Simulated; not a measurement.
## What a change does: band-structure calculation on In$_{2}$O$_{3}$

System: In$_{2}$O$_{3}$ (R-3c, 10 atoms in the cell).
Method of the first run: DFT, r2SCAN, plane waves, PAW, no spin polarisation.

The structure derives from an entry of the Crystallography Open Database. The geometry comes from this level: r2SCAN. Text and figures count atoms from 1; the logs count them from 0 in places.

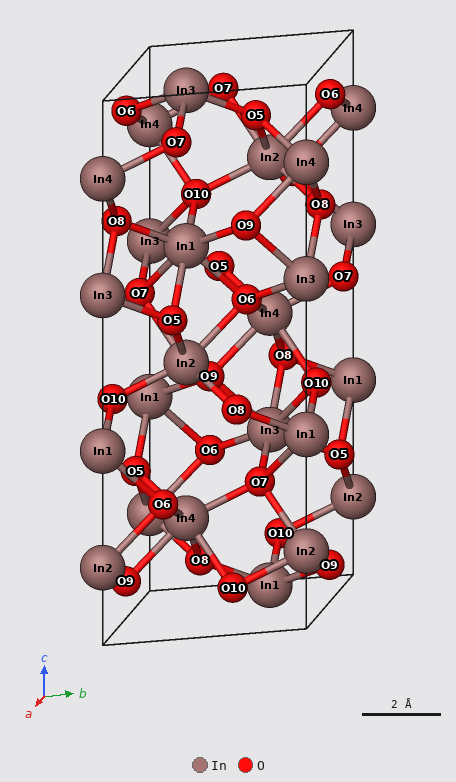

**Figure 1.** The input geometry (ball-and-stick view of the cell 3 times as large as that of the calculation, set on its symmetry axes, seen slightly off an axis; atoms are numbered from 1 in the order of the input). Near neighbours in the crystal (not all of them lie inside the picture): In has 6 O at 2.13 to 2.26 Å; O has 4 In at 2.13 to 2.26 Å.

The input, the first run:
```yaml
crystal:
  lattice:
    - [2.7539034305, 1.5899668869, 4.8534667175]
    - [-2.7539034305, 1.5899668869, 4.8534667175]
    - [0.0, -3.1799337738, 4.8534667175]
  atoms:
    - { symbol: In, position: [0.3570817718, 0.3570817718, 0.3570817718] }
    - { symbol: In, position: [0.1429182282, 0.1429182282, 0.1429182282] }
    - { symbol: In, position: [0.6429182282, 0.6429182282, 0.6429182282] }
    - { symbol: In, position: [0.8570817718, 0.8570817718, 0.8570817718] }
    - { symbol: O, position: [0.5465927037, 0.9534072963, 0.25] }
    - { symbol: O, position: [0.25, 0.5465927037, 0.9534072963] }
    - { symbol: O, position: [0.9534072963, 0.25, 0.5465927037] }
    - { symbol: O, position: [0.4534072963, 0.0465927037, 0.75] }
    - { symbol: O, position: [0.75, 0.4534072963, 0.0465927037] }
    - { symbol: O, position: [0.0465927037, 0.75, 0.4534072963] }
kpoints:
  mp_grid: { grid: [6, 6, 6] }
  band_path:
    path:
      - [0.0, 0.0, 0.0]
      - [0.5, 0.5, 0.5]
      - [0.7617880861, 0.2382119139, 0.5]
      - [0.5, -0.2382119139, 0.2382119139]
      - [0.5, 0.0, 0.0]
      - [0.3691059569, -0.3691059569, 0.0]
      - [0.6308940431, 0.0, 0.3691059569]
      - [0.5, 0.0, 0.5]
      - [0.0, 0.192708, -0.197917]
    npoints: 1
hamiltonian:
  xc: r2scan
scf:
  occupations: { method: fixed }
  n_extra_bands: 6
output:
  forces: true
  stress: true
  eigenvalues: true
```

Launched with:
```bash
dft run input.yaml --threads 8 --pin off --max-ram 20275MiB --backend cpu --events-out ev --progress --plain --runs-dir out
```

Hardware: 8 threads of AMD EPYC (Zen 3), 189 GiB of memory available, shared host.

Output, shortened to warnings, some set-up lines, iterations and results (the first run):
```
Basis set: ecut = 500 eV, 3227 PW (Γ), exchange–correlation on 180×180×180 points (64 copies of the dense FFT grid, shifted against one another)
Symmetry: 12 space group operations
k-points: 32 of 216
Initial density: superposition of atomic densities (neutral atoms: chi_scale 0, normalization atom), corrected by the library's trained network
[...]
SCF iter   1: F=—  HF=-25861.320293 eV  |F-HF|=—  |Δ(HF+E_count)|=         —  Δρ=1.17e-2  dr2=1.24e-1  dr2_τ=3.35e-1  ethr=1.77e-3  ⟨swp⟩=5.0  Hψ=5176  notcnv=0  defer=122
SCF iter   2: F=—  HF=-25861.471941 eV  |F-HF|=—  |Δ(HF+E_count)|=   1.52e-1  Δρ=6.43e-3  dr2=3.18e-2  dr2_τ=1.98e-3  ethr=1.41e-4  ⟨swp⟩=2.0  Hψ=3359  notcnv=0  defer=125
SCF iter   3: F=—  HF=-25861.468948 eV  |F-HF|=—  |Δ(HF+E_count)|=   2.99e-3  Δρ=9.49e-4  dr2=5.68e-4  dr2_τ=9.52e-5  ethr=3.61e-5  ⟨swp⟩=2.8  Hψ=2693  notcnv=0  defer=128
SCF iter   4: F=—  HF=-25861.469229 eV  |F-HF|=—  |Δ(HF+E_count)|=   2.81e-4  Δρ=2.10e-4  dr2=6.39e-5  dr2_τ=3.21e-6  ethr=6.46e-7  ⟨swp⟩=2.0  Hψ=2173  notcnv=0  defer=128
SCF iter   5: F=—  HF=-25861.469325 eV  |F-HF|=—  |Δ(HF+E_count)|=   9.56e-5  Δρ=1.50e-4  dr2=2.23e-5  dr2_τ=2.80e-6  ethr=7.26e-8  ⟨swp⟩=2.0  Hψ=2951  notcnv=0  defer=93
SCF iter   6: F=—  HF=-25861.469320 eV  |F-HF|=—  |Δ(HF+E_count)|=   4.74e-6  Δρ=2.22e-5  dr2=6.73e-7  dr2_τ=2.36e-8  ethr=2.54e-8  ⟨swp⟩=2.0  Hψ=2180  notcnv=0  defer=83
SCF iter   7: F=-25861.469320 eV  HF=-25861.469320 eV  |F-HF|=1.52e-9  |Δ(HF+E_count)|=   1.91e-7  Δρ=4.57e-6  dr2=3.40e-8  dr2_τ=1.92e-9  ethr=1.14e-10  ⟨swp⟩=12.7  Hψ=8112  …
SCF 1 converged in 7 iterations: F = -25861.469320 eV  dr2 = 3.40e-8
NSCF: frozen V_eff on 9 k-points
SCF converged after 7 iterations
Free energy (F): -25861.469320 eV
Harris-Foulkes:  -25861.469320 eV  (|F-HF|=1.52e-9)
Internal energy: -25861.469320 eV  (E = F + TS)
E sigma→0 (E₀):  -25861.469320 eV
Fermi energy:    8.434123 eV
--- Per-component energies (eV) ---
  E_band       = -32.161572
  E_kinetic    = 2039.798156
  E_local      = -5921.215506  (includes V_loc(G=0)·N_el)
  E_nonlocal   = 1775.156579
  E_hartree    = 2285.153120
  E_xc         = -1236.959978
  E_vxc        = -1049.792228  (∫ρ·V_xc dr)
  E_paw        = -17725.786163  (= ΣΔE_a)
  E_vpaw       = -1514.613266  (= ΣTr[D̂ρ^β])
  E_aug_tail   = 0.006069  (compensation charges beyond the density's cutoff)
  E_vtau       = 68.185602  (kinetic-family band-sum trace: ∫τ·v_τ [+ j·A + Jᵃ·Aᵃ] dr)
  E_ewald      = -7081.292136
  E_core_change = 3.670538  (= ΣΔE_core)
  E_smearing   = -0.000000  (= −TS)
  E_closure    = 0.000000  (closes the sum)
  Σ components = -25861.469320   (vs F -25861.469320, Δ=0.00e0)
--- Forces (eV/Å), atoms counted from 1 ---
  atom   1  In     0.00000000     0.00000000    -0.00441955
  atom   2  In     0.00000000    -0.00000000     0.00441955
  atom   3  In    -0.00000000    -0.00000000     0.00441955
  atom   4  In    -0.00000000     0.00000000    -0.00441955
  atom   5  O     -0.00067682     0.00000000    -0.00000000
  atom   6  O      0.00033841    -0.00058614     0.00000000
  atom   7  O      0.00033841     0.00058614    -0.00000000
  atom   8  O      0.00067682     0.00000000     0.00000000
  atom   9  O     -0.00033841     0.00058614    -0.00000000
  atom  10  O     -0.00033841    -0.00058614     0.00000000
  max |Σ_I F_I| component: 1.39e-17 eV/Å
--- Stress (GPa, compression-positive) ---
        0.014425       0.000000       0.000000
        0.000000       0.014425      -0.000000
        0.000000      -0.000000       0.010534
  P = ⅓ Tr σ = 0.0131 GPa (0.131 kbar)
```

For the second run the input was changed thus:
```diff
-  mp_grid: { grid: [6, 6, 6] }
+  mp_grid: { grid: [4, 4, 4] }
-  xc: r2scan
+  xc: hse06
```

How does the second run compare with the first run?

The total energies belong to different methods, so their difference says nothing on which is more stable or more accurate. The gap on the mesh goes from 1.80 to 2.74 eV. The pressure goes from 0.01 to −1.07 GPa. The largest force goes from 0.004 to 0.035 eV/Å. The functional changes from r2SCAN to HSE06. The SCF takes 13 iterations against 7. The default cutoff goes from 500 to 420 eV with the change. The irreducible k-points go from 32 to 13. The plane waves at Γ go from 3227 to 2489. On the same kind of shared host the second run took about 22 times as long.

Output, shortened to warnings, some set-up lines, iterations and results (the second run):
```
Warning: output.stress: scf.convergence.dr2_threshold = 1e-7 eV (the SCF's general default) is looser than the 1e-9 eV advised for a printed stress (1e-10 eV for each atom of the cell: 10). What an SCF threshold leaves in a stress goes as its square root, and in the free energy as the threshold itself, and one threshold admits the most on a small cell: of the crystals measured, under no hybrid …
Warning: output.stress: scf.exx.energy_threshold = 1e-6 eV is looser than the 1e-7 eV advised for a stress under a hybrid functional (1e-8 eV for each atom of the cell: 10). Every SCF of the exchange loop can meet its threshold on dr2 while the loop round them stops early: no threshold on dr2 bounds what that leaves in the stress. Set scf.exx.energy_threshold to 1e-7 eV or tighter. The threshold …
Basis set: ecut = 420 eV, 2489 PW (Γ), exchange–correlation on 80×80×80 points (8 copies of the dense FFT grid, shifted against one another)
Symmetry: 12 space group operations
k-points: 13 of 64
Initial density: superposition of atomic densities (neutral atoms: chi_scale 0, normalization atom), corrected by the library's trained network
[...]
SCF iter   1: F=—  HF=-25796.375451 eV  |F-HF|=—  |Δ(HF+E_count)|=         —  Δρ=1.43e-3  dr2=1.39e-3  ethr=1.77e-3  ⟨swp⟩=7.0  Hψ=2976  notcnv=0
SCF iter   2: F=-25796.382362 eV  HF=-25796.382008 eV  |F-HF|=3.54e-4  |Δ(HF+E_count)|=   6.56e-3  Δρ=4.92e-4  dr2=7.05e-5  ethr=7.92e-8  ⟨swp⟩=4.6  Hψ=4842  notcnv=0  …
SCF 1 stopped early in 2 iterations: F = -25796.382362 eV  dr2 = 7.05e-5
SCF iter   1: F=—  HF=-25810.989389 eV  |F-HF|=—  |Δ(HF+E_count)|=         —  Δρ=1.04e-2  dr2=1.08e-1  ethr=8.01e-7  ⟨swp⟩=8.6  Hψ=3965  notcnv=0
SCF iter   2: F=—  HF=-25810.963386 eV  |F-HF|=—  |Δ(HF+E_count)|=   2.60e-2  Δρ=5.93e-3  dr2=2.16e-2  ethr=8.01e-7  ⟨swp⟩=5.8  Hψ=2919  notcnv=0
[... 6 lines ...]
SCF iter   2: F=—  HF=-25811.002525 eV  |F-HF|=—  |Δ(HF+E_count)|=   1.62e-6  Δρ=1.65e-5  dr2=2.67e-7  ethr=3.69e-9  ⟨swp⟩=4.6  Hψ=2404  notcnv=0
SCF iter   3: F=—  HF=-25811.002527 eV  |F-HF|=—  |Δ(HF+E_count)|=   1.52e-6  Δρ=1.14e-5  dr2=5.23e-8  ethr=1.34e-10  ⟨swp⟩=5.2  Hψ=2613  notcnv=0  defer=3
SCF iter   4: F=—  HF=-25811.002527 eV  |F-HF|=—  |Δ(HF+E_count)|=   1.13e-8  Δρ=3.98e-6  dr2=7.74e-9  ethr=5.47e-11  ⟨swp⟩=3.0  Hψ=1453  notcnv=0  defer=2
SCF iter   5: F=-25811.002527 eV  HF=-25811.002527 eV  |F-HF|=3.38e-9  |Δ(HF+E_count)|=   3.51e-8  Δρ=2.16e-6  dr2=4.19e-9  ethr=5.27e-12  ⟨swp⟩=5.7  Hψ=2476  notcnv=0  …
SCF 3 converged in 5 iterations: F = -25811.002527 eV  dr2 = 4.19e-9
  Residual-converged pass: ⟨swp⟩=2.3  Hψ=1362  notcnv=0  max |occ|·‖R‖ = 9.6e-7 eV (tolerance 9.9e-7 eV)  dr2=4.19e-9  dr2_onsite=5.13e-10  max |Δocc| = 0.0e0
hybrid outer 2: dexx = +1.447e-6 eV, tail = 2.66e-8 eV, Δε = 2.69e-3 eV (about 5.52e-5 eV left of the loop's levels), ΔF = 1.21e-3 eV/Å (tail 2.88e-4)
the search or the solves at the SCF's close seem to have found levels that the self-consistency loop had missed (the run counts 1). By its estimate they hold under 1e-12 electrons; where the run keeps them, the occupations were computed again with them
NSCF: frozen V_eff on 9 k-points
hybrid SCF converged: 2 outer / 11 inner (+2 warm-up), last move |dexx| = 1.45e-6 eV, tail = 2.66e-8 eV
Stability not checked: this state was not tested for a lower state beside it, because the functional holds exact exchange (a hybrid, or Hartree-Fock), whose exchange loop this test does not read (fock_operator; see scf.lower_state_search)
Free energy (F): -25811.002526 eV
Frozen-core exchange: fock
Harris-Foulkes:  -25811.002526 eV  (|F-HF|=3.38e-9)
Internal energy: -25811.002526 eV  (E = F + TS)
E sigma→0 (E₀):  -25811.002526 eV
Fermi energy:    7.680759 eV
--- Per-component energies (eV) ---
  E_band       = -140.102784
  E_kinetic    = 2040.307063
  E_local      = -5912.397325  (includes V_loc(G=0)·N_el)
  E_nonlocal   = 1769.258490
  E_hartree    = 2283.193444
  E_xc         = -1033.036482
  E_vxc        = -760.718258  (∫ρ·V_xc dr)
  E_exx        = -247.279596  (= α·E_x^exact, valence–valence)
  E_paw        = -17631.655240  (= ΣΔE_a)
  E_vpaw       = -1348.397938  (= ΣTr[D̂ρ^β])
  E_aug_tail   = 0.014299  (compensation charges beyond the density's cutoff)
  E_ewald      = -7081.292136
  E_core_change = 1.884955  (= ΣΔE_core)
  E_smearing   = -0.000000  (= −TS)
  E_closure    = 0.000001  (closes the sum)
  Σ components = -25811.002526   (vs F -25811.002526, Δ=3.64e-12)
--- Forces (eV/Å), atoms counted from 1 ---
  atom   1  In     0.00000000     0.00000000    -0.01701880
  atom   2  In     0.00000000    -0.00000000     0.01701880
  atom   3  In    -0.00000000    -0.00000000     0.01701880
  atom   4  In    -0.00000000     0.00000000    -0.01701880
  atom   5  O      0.03490202     0.00000000     0.00000000
  atom   6  O     -0.01745101     0.03022604     0.00000000
  atom   7  O     -0.01745101    -0.03022604    -0.00000000
  atom   8  O     -0.03490202     0.00000000     0.00000000
  atom   9  O      0.01745101    -0.03022604    -0.00000000
  atom  10  O      0.01745101     0.03022604     0.00000000
  max |Σ_I F_I| component: 2.08e-17 eV/Å
--- Stress (GPa, compression-positive) ---
       -1.266396       0.000000       0.000000
        0.000000      -1.266396      -0.000000
[...]
```

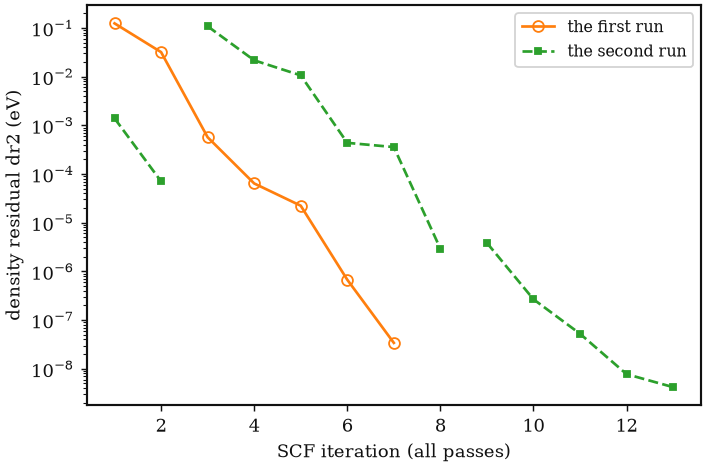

**Figure 2.** Convergence of the two runs: density residual dr2 against the SCF iteration. A break in a curve parts two SCF passes. The first run takes 7 iterations in all, and the second run takes 13.

The two runs side by side:

| quantity | the first run | the second run |
| --- | --- | --- |
| outcome | converged | converged |
| free energy per atom (eV) | −2586.1469 | −2581.1003 |
| gap on the mesh (eV) | 1.80 | 2.74 |
| pressure (GPa) | 0.01 | −1.07 |
| largest force (eV/Å) | 0.004 | 0.035 |
| SCF iterations | 7 | 13 |
| irreducible k-points | 32 | 13 |
| plane waves at Γ | 3227 | 2489 |
| wall time (shared host) | 12 s | 4.6 min |

For the second run: Warnings: the exchange loop's threshold is looser than advised for the stress; the SCF threshold is looser than advised for the printed stress.
